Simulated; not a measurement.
# Calculations on Al19Ga18N35

## 1. Relaxation

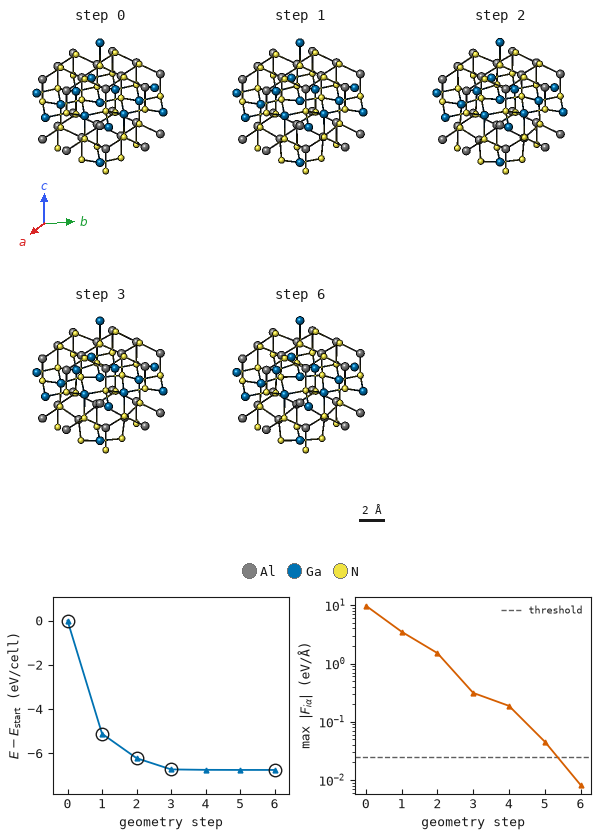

Frames of a relaxation of a defect cell of composition Al₁₉Ga₁₈N₃₅ (coarse preliminary run), marked on the history of the run. The picture is a ball-and-stick view of the atoms within 5.8 Å of the atom that moves most (axes of the cell of the calculation (origin shifted)), seen from a free direction.

Case: Al on a N site (c), charge +0, atoms relaxed at the host's cell.

All numbers below come from an electronic-structure code, DFT PBE, scalar-relativistic, plane waves, PAW. Settings: plane-wave cutoff 420 eV; k-point mesh 1 × 1 × 1; occupations gaussian; smearing width 0.01 eV; no spin polarisation; atoms relaxed in a fixed cell; force threshold 0.025 eV/Å; at most 45 steps.

> What happens along the run?

A Ga atom moves most: 0.43 Å along +c. Largest moves by element: Ga 0.43 Å, Al 0.36 Å, N 0.20 Å. The lattice vectors keep their values. Near-neighbour distances that change, for instance: Al–Al 1.920 → 2.335 Å, Al–Ga 1.983 → 2.235 Å, Al–N 1.909 → 1.858 Å, Ga–N 1.983 → 2.030 Å. Among the angles between lasting bonds that change: Al–Al–N 111.4° → 99.0°, Al–N–Al 111.4° → 101.3°, Al–N–Ga 110.2° → 100.3°. The energy falls by 6.751 eV per cell of the calculation in 6 geometry steps. The largest force component goes from 9.8 to 0.0083 eV/Å. From step 0 to 1: Al atoms move most (0.20 Å), energy −5.114 eV per cell of the calculation. From step 1 to 2: Al and N atoms move most (0.11 Å), energy −1.105 eV per cell of the calculation. From step 2 to 3: a Ga atom moves most (0.10 Å), energy −0.508 eV per cell of the calculation. From step 3 to 6: a Ga atom moves most (0.06 Å), energy −24.3 meV per cell of the calculation.

```csv
step,"E − E(0), meV/atom","largest force component, eV/Å"
0,0.00,9.8282
1,-71.02,3.5130
2,-86.37,1.5079
3,-93.43,0.3131
4,-93.71,0.1875
5,-93.76,0.0456
6,-93.77,0.0083
```

Limits of the set-up: the k-point mesh is coarse for a cell with partly filled bands.

## 2. Relaxation

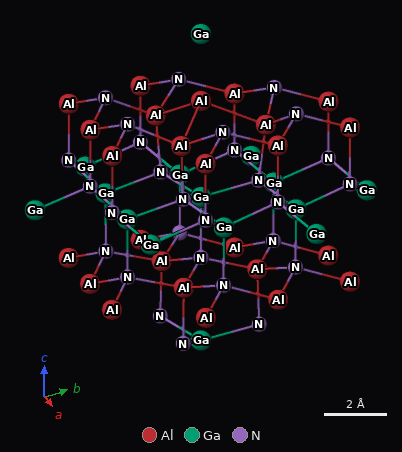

This is the input geometry for a relaxation of a defect cell of composition Al₁₉Ga₁₈N₃₅ (cell charge −2) (coarse preliminary run). A ball-and-stick model of the atoms within 5.8 Å of the atom that moves most (axes of the cell of the calculation), seen slightly off an axis.

Case: Al on a N site (c), charge -2, atoms relaxed at the host's cell.

Level of theory: DFT PBE, scalar-relativistic, plane waves, PAW.

Set-up: plane-wave cutoff 420 eV; k-point mesh 1 × 1 × 1; occupations gaussian; smearing width 0.01 eV; no spin polarisation; atoms relaxed in a fixed cell; force threshold 0.025 eV/Å; at most 45 steps.

```xyz
72
Lattice="9.5167 0.0000 0.0000 -4.7583 8.2417 0.0000 0.0000 0.0000 10.2856" Properties=species:S:1:pos:R:3 pbc="T T T"
Al    1.5861    2.7816    5.2561
Al    1.5861    3.0659   10.0883
Al   -0.0020    5.4933    5.1091
Al    0.0082    5.4992   10.2791
Al   -1.5564    8.2245    5.2561
Al   -1.3101    8.0823   10.0883
Al    4.7680    2.7528    5.1102
Al    4.7552    2.7454   10.2835
Al    3.1742    5.4933    5.1091
Al    3.1640    5.4992   10.2791
Al    6.3444    0.0023    5.1091
Al    1.5861    8.2322   10.2791
Al    7.9209    2.7528    5.1102
Al   -1.5829    2.7454   10.2835
Al    6.3444    5.4833    5.1102
Al   -3.1722    5.4981   10.2835
Al    4.7286    8.2245    5.2561
Al    4.4823    8.0823   10.0883
Ga    1.5861    0.9157    2.9823
Ga    1.5861    0.9157    7.7979
Ga    0.0269    3.6520    2.5746
Ga   -0.0475    3.6918    7.6592
Ga   -1.5822    6.4390    2.5746
Ga   -1.5849    6.3547    7.6592
Ga    4.7354    0.8979    2.5746
Ga    4.8070    0.9425    7.6592
Ga    3.1453    3.6520    2.5746
Ga    3.2197    3.6918    7.6592
Ga    1.5861    6.4102    2.5630
Ga    1.5861    6.4102    7.6803
Ga    7.9535    0.8979    2.5746
Ga    7.8819    0.9425    7.6592
Ga    6.3444    3.6630    2.5332
Ga    6.3444    3.6630    7.6953
Ga    4.7544    6.4390    2.5746
Ga    4.7571    6.3547    7.6592
Al    1.5861    0.9157    0.7365
N     1.5861    0.9157    5.7632
N    -0.0239    3.7131    0.5685
N    -0.0381    3.6804    5.7108
N    -1.5546    6.3644    0.5685
N    -1.5901    6.3685    5.7108
N     4.8138    0.9114    0.5685
N     4.7925    0.9401    5.7108
N     3.1962    3.7131    0.5685
N     3.2104    3.6804    5.7108
N     1.5861    6.4102    0.5646
N     1.5861    6.4102    5.6951
N     7.8751    0.9114    0.5685
N     7.8964    0.9401    5.7108
N     6.3444    3.6630    0.5558
N     6.3444    3.6630    5.6985
N     4.7268    6.3644    0.5685
N     4.7623    6.3685    5.7108
N     1.5861    2.8474    3.4005
N     1.5861    2.8285    8.2348
N    -0.0015    5.4936    3.2143
N     0.0079    5.4990    8.3785
N    -1.4993    8.1916    3.4005
N    -1.5157    8.2010    8.2348
N     4.7555    2.7456    3.2032
N     4.7614    2.7490    8.3823
N     3.1737    5.4936    3.2143
N     3.1643    5.4990    8.3785
N     6.3444    0.0017    3.2143
N     1.5861    8.2325    8.3785
N    -1.5832    2.7456    3.2032
N     7.9275    2.7490    8.3823
N    -3.1722    5.4978    3.2032
N     6.3444    5.4909    8.3823
N     4.6715    8.1916    3.4005
N     4.6879    8.2010    8.2348
```

**What does the optimiser find from here?**

The largest move is that of Ga20, 0.12 Å along +c. Largest moves by element: Ga 0.12 Å, Al 0.07 Å, N 0.05 Å. The cell doesn't change. Among the contacts that change: Al18–Al37 2.344 → 2.258 Å, Ga20–N38 2.035 → 2.111 Å, Al18–N72 1.869 → 1.907 Å, Al10–N45 1.877 → 1.845 Å. Bond angles that change, for instance: Al18–N72–Ga20 110.2° → 104.3°, Al37–Al2–N39 98.8° → 102.7°, N38–Ga20–N56 102.9° → 99.4°. After 6 geometry steps the energy has fallen by 0.192 eV per cell of the calculation. Largest force component: 0.57 eV/Å at the start, 0.0069 eV/Å at the end. Cost: 88 s on 4 threads of Intel(R) Xeon(R) Processor @ 2.70GHz (shared host), peak memory 1.1 GiB.

After the run, drawn alike:

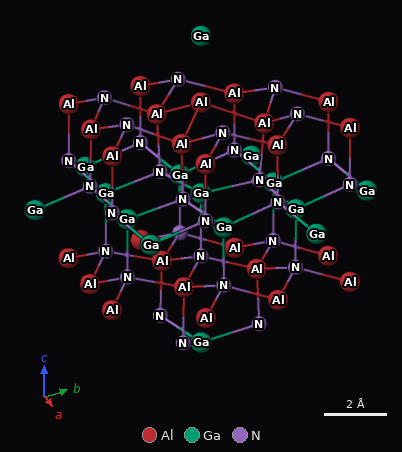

Limits of the set-up: the cell is charged, on a uniform background, and energies carry no finite-size correction.

## 3. Defect

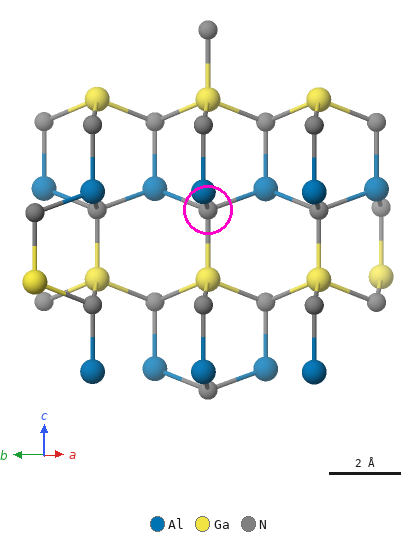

Perfect AlGaN₂. Style: ball-and-stick. Shown: the atoms within 6.0 Å of one point, in a slice 5.0 Å thick across the line of sight, from a free direction.

Method: DFT PBE, scalar-relativistic, plane waves, PAW. Settings: plane-wave cutoff 420 eV; k-point mesh 1 × 1 × 1; occupations gaussian; smearing width 0.01 eV; no spin polarisation. The cell is small and the k-mesh coarse, so the numbers are rough. The axes drawn are those of the host's conventional cell.

A nitrogen atom is replaced by aluminium at the ringed place, in charge state 0. The supercell has 72 sites, and the atoms are relaxed at the host's cell.

Q: How do the neighbours respond?

A: In the host the N atom has 3 Al at 1.92 Å, 1 Ga at 1.98 Å; the Al atom ends with 1 Ga at 2.24 Å, 3 Al at 2.34 Å. Of the host's atoms, a gallium atom moves furthest from its site, by 0.43 Å. The Al atom itself moves 0.18 Å from where it was put. Relaxing the atoms from the host's sites lowers the energy by 6.75 eV. At a tolerance of 0.02 Å the relaxed supercell has space group P3m1.

The relaxed defect, seen from the same direction:

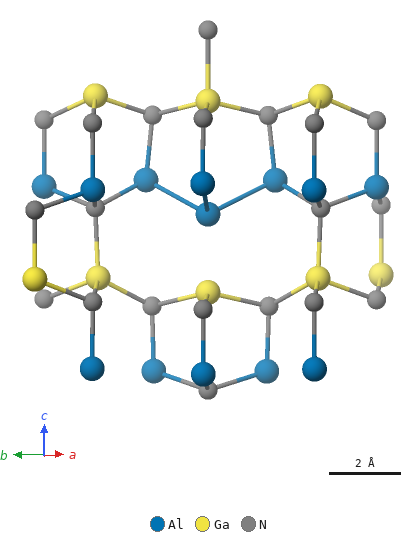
